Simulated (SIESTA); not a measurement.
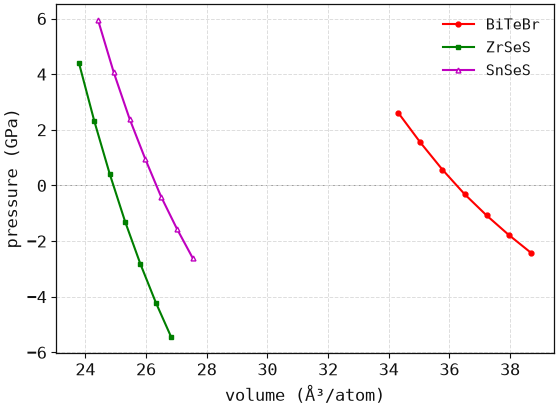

Caption: Pressure against volume, with one curve for each compound, for BiTeBr, SnSeS and ZrSeS (all in space group P3m1 (No. 156)).

Settings that differ: BiTeBr: k mesh 7×7×4; ZrSeS: k mesh 8×8×5; SnSeS: k mesh 8×8×4.

The fitted equilibrium volumes, smallest first, are ZrSeS 24.920, SnSeS 26.335, BiTeBr 36.203 Å³/atom. The fitted bulk moduli, smallest first, are BiTeBr 42.6, SnSeS 65.1, ZrSeS 86.2 GPa. For BiTeBr, the pressure falls from 2.62 GPa at volume 34.31 Å³/atom to −2.42 GPa at 38.69 Å³/atom, and changes sign near 36.24 Å³/atom. For ZrSeS, the pressure falls from 4.39 GPa at volume 23.79 Å³/atom to −5.45 GPa at 26.83 Å³/atom, and changes sign near 24.93 Å³/atom. For SnSeS, the pressure falls from 5.95 GPa at volume 24.42 Å³/atom to −2.60 GPa at 27.53 Å³/atom, and changes sign near 26.34 Å³/atom.

Calculation (SIESTA 5.4.2): DFT in numerical atomic orbitals with pseudopotentials, no spin polarisation; energies at scaled volumes of the given cell, shape and fractions fixed, counted from the fit's minimum, third-order Birch-Murnaghan fit. Level: PBEsol.

```
       setting                                                                     value
   occupations                                                               Fermi–Dirac
smearing width                                                                   0.05 eV
    potentials  PseudoDojo 0.4 standard, converted to PSML, two zetas on semicore shells
```

Caveats: mulliken charges of long orbitals; spin-orbit coupling left out, heavy elements (BiTeBr); the atomic fractions, and in a volume scan the shape, are frozen while scaling, which makes layered, chain and framework solids too stiff.

Run times: 3 timed runs behind this (PBEsol equation of state; inputs of 3 atoms) needed 4.4 to 6.9 min of wall time each, on one thread of Arm Neoverse V1 or Arm Neoverse V2. The hosts were shared, so the times are rough.
